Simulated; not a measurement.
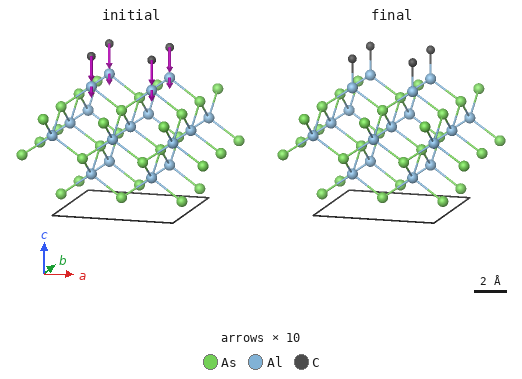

The structure of a slab of composition Al3As3C (cut from the F-43m phase) before (left) and after (right) a constrained relaxation, at one scale. The purple arrows give the displacements, magnified 10 times.

The picture is a ball-and-stick view of the 2 × 2 repeat of the cell, outlined in the plane, without the vacuum, seen slightly off an axis.

Case: C put at a top Al site. The slab is the (1 0 0) face of AlAs with C on it. 3 atoms are held fixed.

All numbers below come from an electronic-structure code, DFT PBEsol, scalar-relativistic, plane waves, PAW.

Input
```yaml
crystal:
  lattice:
    - [4.0125456554, 0.0, 0.0]
    - [0.0, 4.0125456554, 0.0]
    - [0.0, 0.0, 26.093245607]
  atoms:
    - { symbol: As, position: [0.0, 0.5, 0.3257547999] }
    - { symbol: Al, position: [0.5, 0.5, 0.3801232422] }
    - { symbol: As, position: [0.5, 0.0, 0.4344916847] }
    - { symbol: Al, position: [0.0, 0.0, 0.4871067024] }
    - { symbol: As, position: [0.0, 0.5, 0.5437549895] }
    - { symbol: Al, position: [0.5, 0.5, 0.5983507223] }
    - { symbol: C, position: [0.5, 0.5, 0.6742324286], spin: 2.0 }
basis:
  ecutwfc: 420
kpoints:
  mp_grid: { grid: [7, 7, 1] }
hamiltonian:
  xc: pbesol
scf:
  occupations: { method: gaussian, width: 0.05 }
output:
  forces: true
  eigenvalues: true
  populations: true
  write_density: true
  write_potential: true
  elf: true
  volumetric_format: npy
magnetization:
  spin_polarized: true
relax:
  adjacent_minimum: "off"
  f_tol: 0.03
  max_steps: 70
  constraints: [{ sites: [0, 1, 2] }]
efield:
  axis: 3
  dipole_correction: true
  ramp_width: 0.04
```

Launched with:
```bash
dft run input.yaml --threads 2 --pin off --max-ram 5120MiB --backend cpu --events-out ev --progress --plain --runs-dir out
```

**Describe what moved and what it gained.**

After 3 geometry steps the energy has fallen by 79.1 meV per cell of the calculation. The largest force component goes from 1.2 to 0.0055 eV/Å. The largest move is that of C7, 0.17 Å along the normal (−c). By element the largest moves are C 0.17 Å, Al 0.07 Å. As stays in place. The lattice vectors keep their values. Some distances before and after: Al6–C7 1.980 → 1.888 Å, As5–Al6 2.461 → 2.416 Å, Al4–As5 2.492 → 2.497 Å. Among the angles between lasting bonds that change: Al6–As5–Al6 109.2° → 112.2°, As5–Al6–As5 109.2° → 112.2°.

Limits of the set-up: the periodic images lie only 4.0 Å apart, so the values are limited by the cell's size.

The PBEsol relaxation behind this (7 atoms in its input) took 67 s of wall time on 2 threads of Intel Xeon 6975P-C (Granite Rapids), with a peak memory of 0.89 GiB. The host was shared, and the program was a development build.
